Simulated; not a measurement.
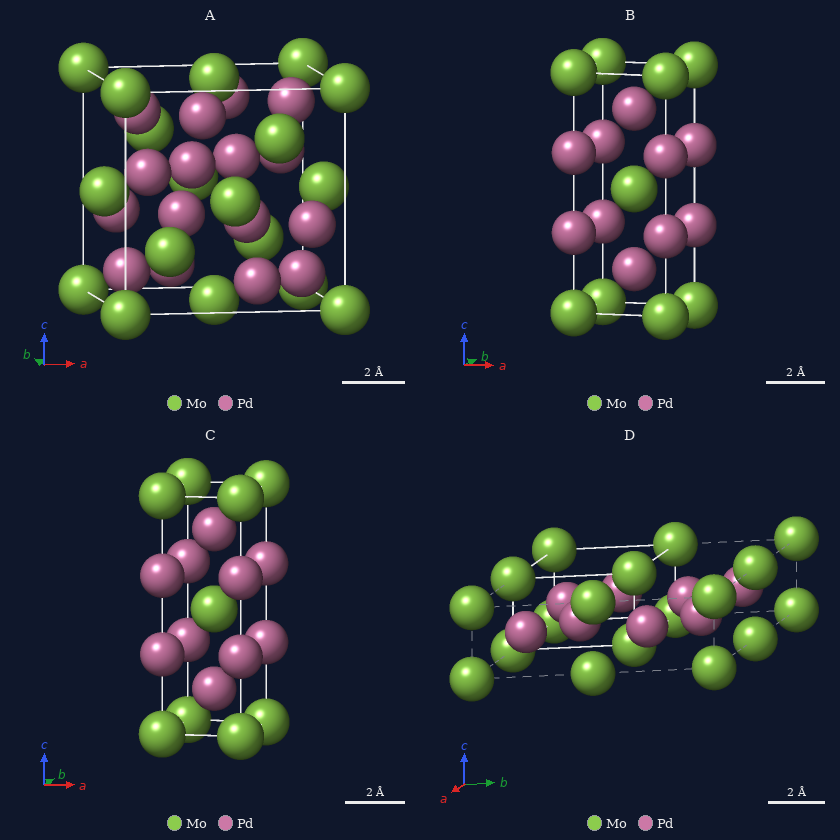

Four structures of MoPd2, each relaxed to rest (conventional cells in solid outline, small ones repeated, each panel with its own scale). Method: DFT PBE, scalar-relativistic, plane waves, PAW, without spin polarisation.

> What are the structures shown?

A: cubic Laves phase (C15, MgCu₂ type), Fd-3m; B: 6 atoms a cell on a body-centred tetragonal lattice, I4/mmm; C: 6 atoms a cell on a body-centred orthorhombic lattice, Immm; D: AlB₂ type, P6/mmm.

> Rank them by energy, lowest first.

C, then D (+145 meV/atom), B (+157 meV/atom) and A (+468 meV/atom), energies at zero smearing.

> Collect the results in a table.

| panel | structure | E − E(lowest) (meV/atom) | volume (Å³/atom) | gap (eV) |
| --- | --- | --- | --- | --- |
| C | Immm | 0 | 15.1 | metal |
| D | P6/mmm | 145 | 15.3 | metal |
| B | I4/mmm | 157 | 15.4 | metal |
| A | Fd-3m | 468 | 15.7 | metal |

Some of these may be structure types tried for this composition rather than known phases, and the most stable form need not be among them. Gaps are taken on the k-mesh, the band path or extra points of each run.

Run times: 4 timed runs behind this (PBE cell relaxation; inputs of 3 to 6 atoms) took 56 s to 2.6 min of wall time each, on one thread of Arm Neoverse V1 or Arm Neoverse V2 (where recorded). Some hosts were shared, so the times are rough. The program was a development build.
